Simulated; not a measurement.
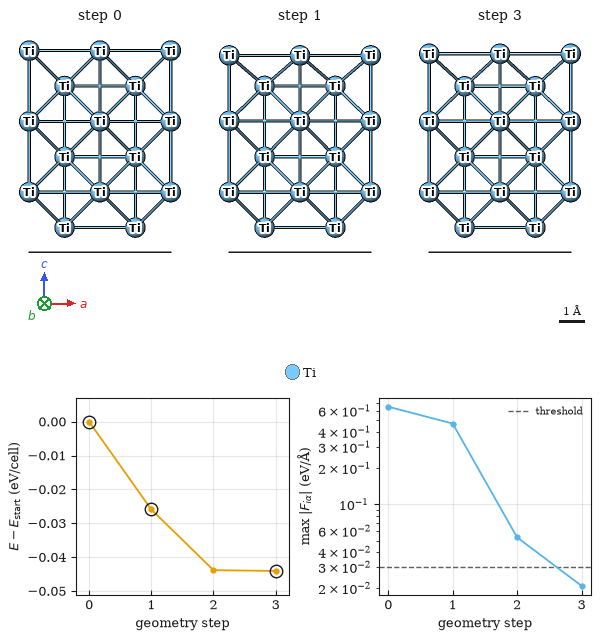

Frames of a constrained relaxation of a slab of composition Ti (cut from the Fm-3m phase), marked on the history of the run. The picture is a ball-and-stick view of the 2 × 2 repeat of the cell, outlined in the plane, without the vacuum, seen along the b axis.

Case: clean slab, lower half held. The slab is the (1 1 0) face of Ti. 3 atoms are held fixed.

All numbers below come from DFT PBEsol, scalar-relativistic, plane waves, PAW.

Input file:
```yaml
crystal:
  lattice:
    - [2.8679135959, 0.0, 0.0]
    - [0.0, 4.0558423031, 0.0]
    - [0.0, 0.0, 24.1697839898]
  atoms:
    - { symbol: Ti, position: [0.5, 0.5, 0.3516787739] }
    - { symbol: Ti, position: [0.0, 0.0, 0.4110072644] }
    - { symbol: Ti, position: [0.5, 0.5, 0.4703357548] }
    - { symbol: Ti, position: [0.0, 0.0, 0.5296642452] }
    - { symbol: Ti, position: [0.5, 0.5, 0.5889927356] }
    - { symbol: Ti, position: [0.0, 0.0, 0.6483212261] }
basis:
  ecutwfc: 420
kpoints:
  mp_grid: { grid: [10, 7, 1] }
hamiltonian:
  xc: pbesol
scf:
  occupations: { method: gaussian, width: 0.1 }
output:
  forces: true
  eigenvalues: true
relax:
  adjacent_minimum: "off"
  f_tol: 0.03
  max_steps: 70
  constraints: [{ sites: [0, 1, 2] }]
efield:
  axis: 3
  dipole_correction: true
  ramp_width: 0.04
```

Launched with:
```bash
dft run input.yaml --threads 2 --pin off --max-ram 5120MiB --backend cpu --events-out ev --progress --plain --runs-dir out
```

Describe the path.

The energy falls by 44.1 meV per cell of the calculation in 3 geometry steps. Largest force component left free by the constraints: 0.65 eV/Å at the start, 0.021 eV/Å at the end. The largest move is that of Ti6, 0.13 Å along the normal (−c). The cell stays as it was. Among the contacts that change: Ti4–Ti6 2.868 → 2.734 Å, Ti5–Ti6 2.868 → 2.812 Å, Ti3–Ti5 2.868 → 2.856 Å. The run took 81 s on 2 threads of Intel(R) Xeon(R) Platinum 8259CL CPU @ 2.50GHz (Skylake/Cascade Lake), with other jobs on the host, peak memory 0.66 GiB. From step 0 to 1: Ti6 moves most (0.19 Å), energy −25.9 meV per cell of the calculation. From step 1 to 3: Ti6 moves most (0.07 Å), energy −18.1 meV per cell of the calculation.
